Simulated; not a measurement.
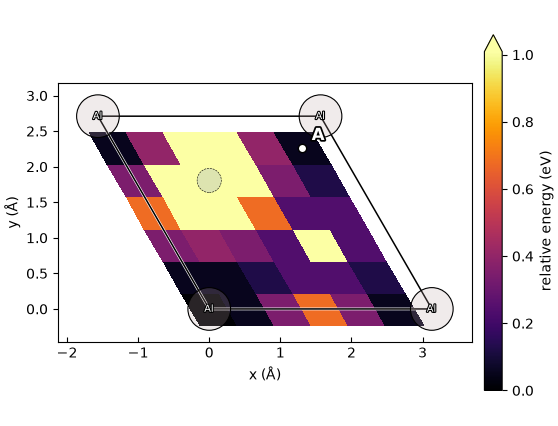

F on an AlN(001) slab cut from the P6_3mc phase, its upper half relaxed before the scan (8 atoms of substrate and one adsorbate in a 1 × 1 cell). F is moved over the surface cell; relaxed at each place: the height of the adsorbate's atoms; substrate rigid; the origin of the map has the adsorbate above Al8. Places are given modulo a cell vector. The map is drawn in real space over the plane of the surface. The grid has 6 × 6 points; 10 points were computed and 26 follow by symmetry. Energies are in eV, from the lowest grid point. At some places the adsorbate sinks to or below the level of the top layer. With one adsorbate in each 1 × 1 cell, its nearest image is 3.1 Å away, so neighbouring adsorbates interact. The calculation used an electronic-structure code, DFT PBE, scalar-relativistic, plane waves, PAW. Settings: cutoff 420 eV, k-mesh 9×9×1, gaussian smearing 0.05 eV, spin-polarised.

The picture shows one coloured cell a grid point, labelled circles for the atoms of the top layer and small ones for the second layer, the outline of one cell of the plane, one colour for all values above the top of the scale, the point A.

Which way does the force act at A, and how strong is it?

A, at (5/6, 5/6) of the cell vectors, is not a stationary point. The computed force is 0.27 eV/Å in the plane, pointing up and right in the picture (components 0.20 and 0.19 eV/Å).

PAW datasets: the set soft_1.

The run behind this (9 atoms in its input) needed 37 min of wall time on one thread of Arm Neoverse V2. The command was `dft run input.yaml --threads 1 --pin off --max-ram 3072MiB --backend cpu --events-out ev --progress --plain --runs-dir out`. The host was shared, so the time is rough. The program was a development build.
